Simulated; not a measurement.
Single-point calculation of IrO$_{2}$ (part 1 of 2)

The run: single-point calculation of IrO$_{2}$ (slab, 24 atoms in the cell). Method and program: DFT, PBEsol, plane waves, PAW, no spin polarisation.

The structure derives from an entry of the Crystallography Open Database.

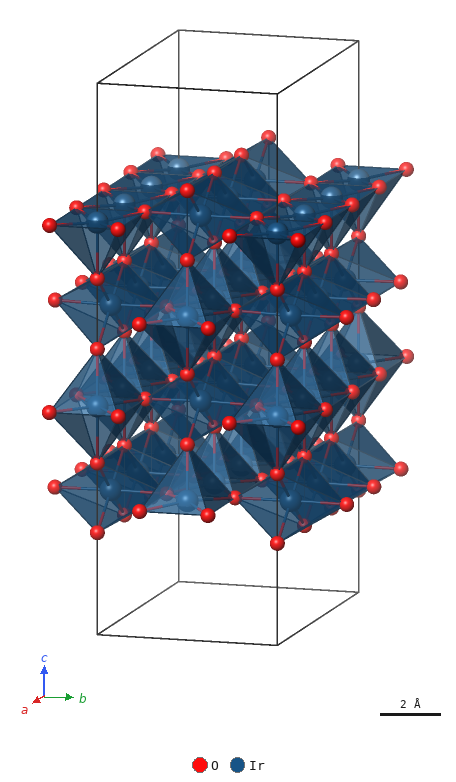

Fig. 1: The structure (polyhedral view of the 3 × 1 repeat of the cell, with the vacuum cut short, seen slightly off an axis; polyhedra are completed across the faces of the cell). An atom can appear more than once, as a periodic image.

Summary:

```csv
quantity,value
outcome,converged
electrons treated,232
free energy,−103341.9189 eV
Fermi energy,3.723 eV
gap on the k-point mesh,none (metallic)
largest force (length of the vector),0.009 eV/Å
hardware,"2 threads of AMD EPYC (Zen 5), 32 GiB of memory available, shared host"
wall time,32 s (CPU time 64 s)
peak memory,2.4 GiB
```

Remarks:

Settings noted for this run: basis.xc_grid set to 4; basis.ecutwfc set to 450 eV (from 420). Spin–orbit coupling is left out, which matters for Ir.

Input file:
```yaml
crystal:
  lattice:
    - [3.1535737106, 0.0, 0.0]
    - [0.0, 6.3236398696, 0.0]
    - [0.0, 0.0, 26.9038478769]
  atoms:
    - { symbol: O, position: [0.0, 0.0, 0.2785402637] }
    - { symbol: Ir, position: [0.0, 0.5, 0.3259349484] }
    - { symbol: Ir, position: [0.5, 0.0, 0.3216983838] }
    - { symbol: O, position: [0.5, 0.3101305231, 0.3210874024] }
    - { symbol: O, position: [0.5, 0.6898694769, 0.3210874024] }
    - { symbol: O, position: [0.0, 0.0, 0.3673834194] }
    - { symbol: O, position: [0.0, 0.5, 0.3975125968] }
    - { symbol: Ir, position: [0.0, 0.0, 0.4397884618] }
    - { symbol: Ir, position: [0.5, 0.5, 0.4421847228] }
    - { symbol: O, position: [0.5, 0.8087143068, 0.4403827415] }
    - { symbol: O, position: [0.5, 0.1912856932, 0.4403827415] }
    - { symbol: O, position: [0.0, 0.5, 0.487549561] }
    - { symbol: O, position: [0.0, 0.0, 0.5124504454] }
    - { symbol: Ir, position: [0.0, 0.5, 0.5602115464] }
    - { symbol: Ir, position: [0.5, 0.0, 0.5578152799] }
    - { symbol: O, position: [0.5, 0.3087143096, 0.5596172544] }
    - { symbol: O, position: [0.5, 0.6912856904, 0.5596172544] }
    - { symbol: O, position: [0.0, 0.0, 0.602487403] }
    - { symbol: O, position: [0.0, 0.5, 0.6326165849] }
    - { symbol: Ir, position: [0.0, 0.0, 0.6740650509] }
    - { symbol: Ir, position: [0.5, 0.5, 0.6783016114] }
    - { symbol: O, position: [0.5, 0.8101305301, 0.6789125986] }
    - { symbol: O, position: [0.5, 0.1898694699, 0.6789125986] }
    - { symbol: O, position: [0.0, 0.5, 0.7214597265] }
basis:
  ecutwfc: "450 eV"
  xc_grid: 4
kpoints:
  mp_grid: { grid: [11, 6, 1] }
hamiltonian:
  xc: pbesol
scf:
  occupations: { method: gaussian, width: 0.1 }
output:
  forces: true
  eigenvalues: true
efield:
  axis: 3
  dipole_correction: true
  ramp_width: 0.04
```

Launched with:
```bash
dft run input.yaml --threads 2 --pin off --max-ram 5120MiB --backend cpu --events-out ev --progress --plain --runs-dir out
```

Log:
```
Engine: dft, x86_64-unknown-linux-gnu
Pseudopotentials: kind: paw
Pseudopotential: O, paw, valence charge 6, recommended cutoff 420 eV (normal), O.paw
Pseudopotential: Ir, paw, valence charge 17, recommended cutoff 420 eV (normal), Ir.paw
Functional definition: PBEsol
  exchange = pbesol_x
  correlation = pbesol_c
Crystal: 24 atoms, lattice volume = 536.518 Å³
Basis set: ecut = 450 eV, 11659 PW (Γ), exchange–correlation on 96×180×768 points (64 copies of the dense FFT grid, shifted against one another)
Bands: 140, of which v1, the nominal top of the filled ones, is band 116 counted from 1 (115 counted from 0)
Symmetry: 4 space group operations
k-points: 24 of 66
Non-local potential: O, projectors of the file, l = 0: 2, l = 1: 2, l = 2: 1
Non-local potential: Ir, projectors of the file, l = 0: 3, l = 1: 2, l = 2: 2, l = 3: 1
PAW form: soft (Blöchl's): semilocal exchange-correlation on the pseudo side does not see the compensation charge
PAW frozen core: O, regenerated for the run's functional, and the local potential with it (the file was generated under x = pbe(κ = 0.804, μ = 0.2195149727645171), c = pbe(β = 0.06672455060314922))
PAW frozen core: Ir, regenerated for the run's functional, and the local potential with it (the file was generated under x = pbe(κ = 0.804, μ = 0.2195149727645171), c = pbe(β = 0.06672455060314922))
PAW one-centre angular grid: O, 110 points (default); XC on 64 Gauss nodes
PAW one-centre angular grid: Ir, 590 points (default); XC on 64 Gauss nodes
Initial density: superposition of atomic densities (neutral atoms: chi_scale 0, normalization atom), corrected by the library's trained network
Initial wavefunctions: pseudopotential atomic-orbital guess
Functional: x = pbesol(κ = 0.804, μ = 0.12345679012345678), c = pbesol(β = 0.046)
SCF iter   1: F=—  HF=-103342.121966 eV  |F-HF|=—  |Δ(HF+E_count)|=         —  Δρ=1.50e-2  dr2=1.36e0  ethr=1.77e-3  p=0.000 e·Å  D=2.06e-9 V/Å  ΔV_dip=-0.00 eV  dr2_dipole=7.74e-7  V_vac-E_F(+/−)=5.90/5.90 eV  ⟨swp⟩=7.2  Hψ=13482  notcnv=0  defer=97
efield: sawtooth ramp at fractional position 0.9800 (placed from the atoms, in the widest stretch of the axis that holds none; the zero of the levels goes with the place), width 0.0400; the density the first Hamiltonian is built on has a dipole p = 0.000 e·Å; the dipole correction subtracts the counter field D = 2.06e-9 V/Å, which shifts the + side's vacuum level by -0.00 eV against the − side's; the planar-averaged density in the ramp window peaks in size at 2.1e-6 e/Å³
preconditioner: auto → LDOS  [metal: Δε(μ)=0.006 eV  Ē_g=10.637 eV  σ=0.100 eV  W_gap=0.03  n_scr=130 (ndim 8)  ℏωp=20.8 eV  f_vac=0.508  D(μ)=16.19/eV (n_scr^D=130)  β→1.0]
SCF iter   2: F=—  HF=-103341.913920 eV  |F-HF|=—  |Δ(HF+E_count)|=   2.08e-1  Δρ=7.26e-3  dr2=1.56e-1  ethr=5.86e-4  p=-0.000 e·Å  D=-9.75e-6 V/Å  ΔV_dip=0.00 eV  dr2_dipole=1.01e-6  V_vac-E_F(+/−)=6.05/6.05 eV  ⟨swp⟩=2.0  Hψ=5687  notcnv=0  defer=352
SCF iter   3: F=—  HF=-103341.923379 eV  |F-HF|=—  |Δ(HF+E_count)|=   9.46e-3  Δρ=3.27e-3  dr2=5.62e-2  ethr=6.73e-5  p=-0.000 e·Å  D=-1.56e-5 V/Å  ΔV_dip=0.00 eV  dr2_dipole=6.07e-7  V_vac-E_F(+/−)=6.02/6.02 eV  ⟨swp⟩=2.0  Hψ=5220  notcnv=0  defer=352
SCF iter   4: F=—  HF=-103341.919851 eV  |F-HF|=—  |Δ(HF+E_count)|=   3.53e-3  Δρ=1.54e-3  dr2=1.29e-2  ethr=2.42e-5  p=-0.000 e·Å  D=-1.86e-6 V/Å  ΔV_dip=0.00 eV  dr2_dipole=1.03e-7  V_vac-E_F(+/−)=6.01/6.01 eV  ⟨swp⟩=2.0  Hψ=4370  notcnv=0  defer=352
SCF iter   5: F=—  HF=-103341.918470 eV  |F-HF|=—  |Δ(HF+E_count)|=   1.38e-3  Δρ=5.79e-4  dr2=2.03e-3  ethr=5.56e-6  p=-0.000 e·Å  D=-3.50e-6 V/Å  ΔV_dip=0.00 eV  dr2_dipole=7.11e-9  V_vac-E_F(+/−)=6.02/6.02 eV  ⟨swp⟩=2.0  Hψ=4628  notcnv=0  defer=352
SCF iter   6: F=—  HF=-103341.918317 eV  |F-HF|=—  |Δ(HF+E_count)|=   1.53e-4  Δρ=1.86e-4  dr2=1.71e-4  ethr=8.75e-7  p=-0.000 e·Å  D=-2.05e-6 V/Å  ΔV_dip=0.00 eV  dr2_dipole=1.63e-8  V_vac-E_F(+/−)=6.01/6.01 eV  ⟨swp⟩=2.0  Hψ=4824  notcnv=0  defer=352
SCF iter   7: F=—  HF=-103341.918315 eV  |F-HF|=—  |Δ(HF+E_count)|=   1.68e-6  Δρ=5.39e-5  dr2=1.44e-5  ethr=7.38e-8  p=-0.000 e·Å  D=-2.72e-7 V/Å  ΔV_dip=0.00 eV  dr2_dipole=2.84e-9  V_vac-E_F(+/−)=6.01/6.01 eV  ⟨swp⟩=2.0  Hψ=4986  notcnv=0  defer=352
SCF iter   8: F=—  HF=-103341.918925 eV  |F-HF|=—  |Δ(HF+E_count)|=   6.10e-4  Δρ=2.21e-5  dr2=2.49e-6  ethr=6.21e-9  p=-0.000 e·Å  D=-9.67e-7 V/Å  ΔV_dip=0.00 eV  dr2_dipole=5.63e-10  V_vac-E_F(+/−)=6.01/6.01 eV  ⟨swp⟩=2.0  Hψ=5008  notcnv=0  defer=352
SCF iter   9: F=—  HF=-103341.918928 eV  |F-HF|=—  |Δ(HF+E_count)|=   2.60e-6  Δρ=8.06e-6  dr2=4.33e-7  ethr=1.07e-9  p=0.000 e·Å  D=1.42e-7 V/Å  ΔV_dip=-0.00 eV  dr2_dipole=1.14e-10  V_vac-E_F(+/−)=6.01/6.01 eV  ⟨swp⟩=2.0  Hψ=4709  notcnv=0  defer=352
SCF iter  10: F=-103341.918929 eV  HF=-103341.918928 eV  |F-HF|=1.77e-7  |Δ(HF+E_count)|=   2.68e-7  Δρ=2.71e-6  dr2=4.90e-8  ethr=4.31e-11  p=0.000 e·Å  D=7.82e-8 V/Å  ΔV_dip=-0.00 eV  dr2_dipole=3.46e-11  V_vac-E_F(+/−)=6.01/6.01 eV  ⟨swp⟩=16.2  Hψ=16484  notcnv=0
SCF 1 converged in 10 iterations: F = -103341.918929 eV  dr2 = 4.90e-8
  greatest PAW one-centre occupation: 1.000 electrons in one spin orbital (limit 2), on the Ir atom at site 20 (counted from 0), in its partial waves of l = 0
```

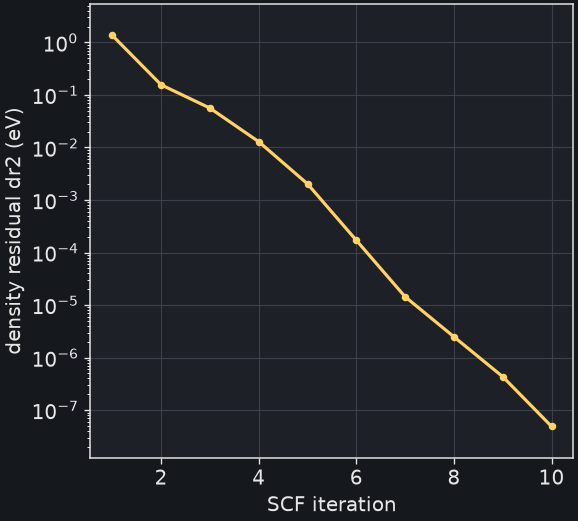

Fig. 2: Convergence of the self-consistent field: density residual dr2 against the SCF iteration. The residual falls at every step.

```
SCF converged after 10 iterations
Free energy (F): -103341.918929 eV
Harris-Foulkes:  -103341.918928 eV  (|F-HF|=1.77e-7)
Internal energy: -103341.833639 eV  (E = F + TS)
E sigma→0 (E₀):  -103341.876284 eV
Entropy (-TS):   -0.085289 eV (-3.554 meV/atom)
Fermi energy:    3.723341 eV
Dipole field:    D = 0.000005 V/Å  (p = 0.000015 e·Å, saw-weighted, corrected)
Work function:   Φ+ = 6.0065 eV   Φ− = 6.0067 eV
Levels:          The Fermi level and band energies are counted from a zero that moves with the ramp; work functions are not
--- Per-component energies (eV) ---
  E_band       = -4307.932075
  E_kinetic    = 7749.874403
  E_local      = -331872.570657  (includes V_loc(G=0)·N_el)
  E_nonlocal   = 1389.496872
  E_hartree    = 162361.181522
  E_xc         = -3269.164462
  E_vxc        = -3856.025874  (∫ρ·V_xc dr)
  E_paw        = -75144.269599  (= ΣΔE_a)
  E_vpaw       = -2441.111964  (= ΣTr[D̂ρ^β])
  E_aug_tail   = 0.033709  (compensation charges beyond the density's cutoff)
  E_efield     = 0.000000  (sawtooth field / dipole correction)
  E_vefield    = -0.000000  (∫n·V_field dr)
  E_ewald      = 135440.897687
  E_core_change = 2.686885  (= ΣΔE_core)
  E_smearing   = -0.085289  (= −TS)
  E_closure    = 0.000000  (closes the sum)
  Σ components = -103341.918929   (vs F -103341.918929, Δ=0.00e0)
--- Forces (eV/Å), atoms counted from 1 ---
  atom   1  O      0.00000000     0.00000000     0.00094015
  atom   2  Ir     0.00000000     0.00000000     0.00292685
  atom   3  Ir     0.00000000     0.00000000     0.00443582
  atom   4  O      0.00000000    -0.00080663    -0.00232430
  atom   5  O      0.00000000     0.00080663    -0.00232430
  atom   6  O      0.00000000     0.00000000     0.00450158
  atom   7  O      0.00000000     0.00000000    -0.00401433
  atom   8  Ir     0.00000000     0.00000000    -0.00904479
  atom   9  Ir     0.00000000     0.00000000     0.00127490
  atom  10  O      0.00000000    -0.00036913     0.00050765
  atom  11  O      0.00000000     0.00036913     0.00050765
  atom  12  O      0.00000000     0.00000000     0.00062440
  atom  13  O      0.00000000     0.00000000    -0.00062989
  atom  14  Ir     0.00000000     0.00000000     0.00903671
  atom  15  Ir     0.00000000     0.00000000    -0.00127740
  atom  16  O      0.00000000    -0.00036773    -0.00050159
  atom  17  O      0.00000000     0.00036773    -0.00050159
  atom  18  O      0.00000000     0.00000000     0.00401865
  atom  19  O      0.00000000     0.00000000    -0.00450886
  atom  20  Ir     0.00000000     0.00000000    -0.00292799
  atom  21  Ir     0.00000000     0.00000000    -0.00442553
  atom  22  O      0.00000000    -0.00080831     0.00231983
  atom  23  O      0.00000000     0.00080831     0.00231983
  atom  24  O      0.00000000     0.00000000    -0.00094033
  max |Σ_I F_I| component: 6.86e-6 eV/Å
--- Band table (eV; the first three rows and the last of 24) ---
```
